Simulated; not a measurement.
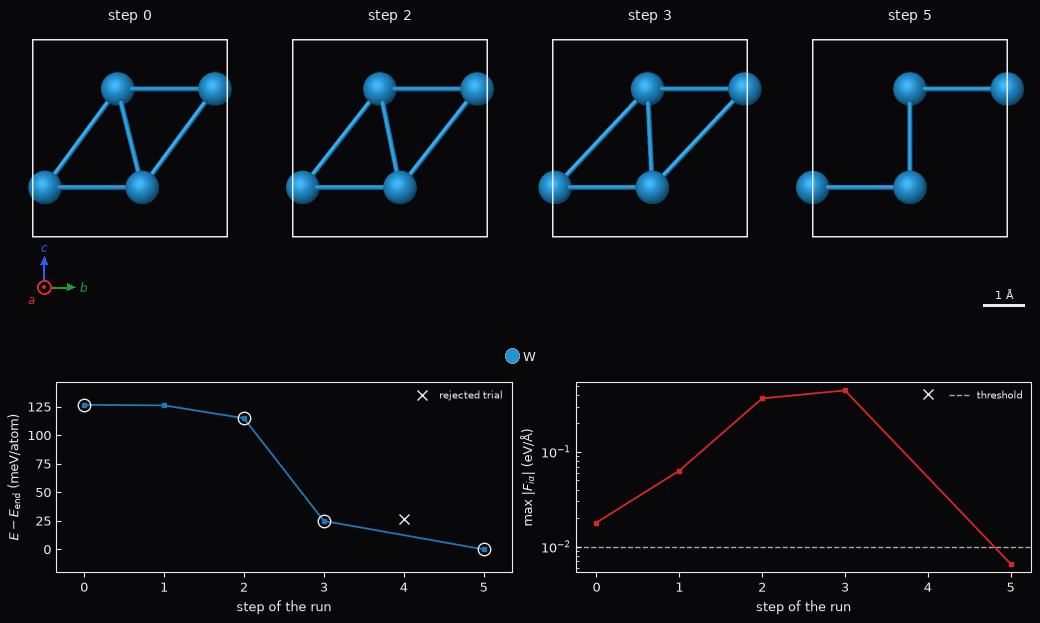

Frames of a relaxation of solid W (set up in Pbcm), marked on the history of the run. Style: ball-and-stick. Shown: the cell of the calculation, along the a axis.

The run lets the atoms move in a fixed cell.

The calculation used an electronic-structure code, Kohn-Sham DFT of a periodic cell, PBE, built-in PAW.

Input file:
```yaml
crystal:
  lattice:
    - [2.809662, 0.0, 0.0]
    - [0.0, 4.86387, 0.0]
    - [0.0, 0.0, 4.923695]
  atoms:
    - { symbol: W, position: [0.793172, 0.936843, 0.75] }
    - { symbol: W, position: [0.206828, 0.436843, 0.75] }
    - { symbol: W, position: [0.206828, 0.063157, 0.25] }
    - { symbol: W, position: [0.793172, 0.563157, 0.25] }
hamiltonian:
  xc: pbe
  pseudopotentials: { kind: paw }
kpoints:
  mp_grid: { grid: [7, 5, 5] }
scf:
  occupations: { method: fermi_dirac, width: 0.05 }
output:
  forces: true
  stress: true
  eigenvalues: true
relax:
  f_tol: 0.01
  max_steps: 40
```

Command:
```bash
dft run input.yaml --threads 2 --pin off --max-ram 5632MiB --backend cpu --events-out ev --progress --plain --runs-dir out
```

### What happens along the run?

The largest moves, 0.33 Å, are those of W atoms. The cell doesn't change. Among the contacts that change: W–W 3.060 → 3.459 Å, W–W 3.025 → 2.835 Å, W–W 2.937 → 2.809 Å, W–W 2.695 → 2.808 Å. The space group (tolerance 0.01 Å) goes from Pbcm (No. 57) to Fmmm (No. 69). After 4 accepted moves (5 points after the start) the energy has fallen by 127 meV per atom. The largest force component goes from 0.018 to 0.0066 eV/Å. The line search rejected the trial step at point 4 of the run, counted from 0. The run took 13 s on 2 threads of Arm Neoverse V1 (shared host), peak memory 0.37 GiB. From step 0 to 2: W atoms move most (0.06 Å), energy −11.7 meV per atom. From step 2 to 3: W atoms move most (0.19 Å), energy −90.0 meV per atom. From step 3 to 5: W atoms move most (0.09 Å), energy −24.9 meV per atom.

| step | E − E(0), meV/atom | largest force component, eV/Å | note |
| --- | --- | --- | --- |
| 0 | 0.00 | 0.0180 |  |
| 1 | -0.45 | 0.0633 |  |
| 2 | -11.70 | 0.3655 |  |
| 3 | -101.73 | 0.4440 |  |
| 4 | -100.13 | 0.4071 | rejected |
| 5 | -126.63 | 0.0066 |  |
